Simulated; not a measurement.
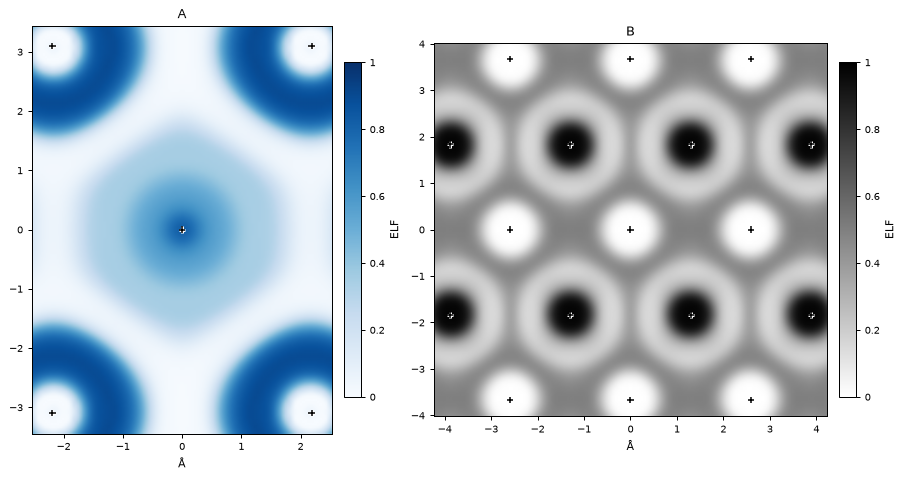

The electron localisation function of 2 systems, each on a plane through atoms (crosses mark nuclei in the plane).

These are results of DFT PBE, scalar-relativistic, plane waves, PAW, not measurements.

System 1: CsAu, the (011̄) plane of the conventional cell. Space group Pm-3m.

```cif
data_structure
_symmetry_space_group_name_H-M 'P 1'
_symmetry_Int_Tables_number 1
_cell_length_a 4.3729
_cell_length_b 4.3729
_cell_length_c 4.3729
_cell_angle_alpha 90.000
_cell_angle_beta 90.000
_cell_angle_gamma 90.000
_cell_volume 83.62
loop_
_atom_site_label
_atom_site_type_symbol
_atom_site_fract_x
_atom_site_fract_y
_atom_site_fract_z
_atom_site_occupancy
Cs1 Cs 0.50000 0.50000 0.50000 1
Au1 Au 0.00000 0.00000 0.00000 1
```

System 2: BeCo, the (011̄) plane of the conventional cell. Space group Pm-3m; spin-polarised.

Question: Which map belongs to which system?

Answer: Panel A is system 1, CsAu: the plane holds Cs and Au. Cs–Au (3.79 Å): the ELF is about 0.05 at the midpoint; no localised pair shows between them. Panel B is system 2, BeCo: the plane holds Be and Co. Be–Co (2.25 Å): the ELF is about 0.30 at the midpoint (no shared electron pair shows on this line).

Of two timed runs behind this (PBE cell relaxation; inputs of 2 atoms), the shorter took 4.9 s of wall time and the longer 54 s, on one thread of Arm Neoverse N1 or Arm Neoverse V1. Launch command: `dft run input.yaml --threads 1 --pin off --max-ram 2560MiB --backend cpu --events-out ev --progress --plain --runs-dir out`. The hosts were shared, so the times are rough. The program was a development build.
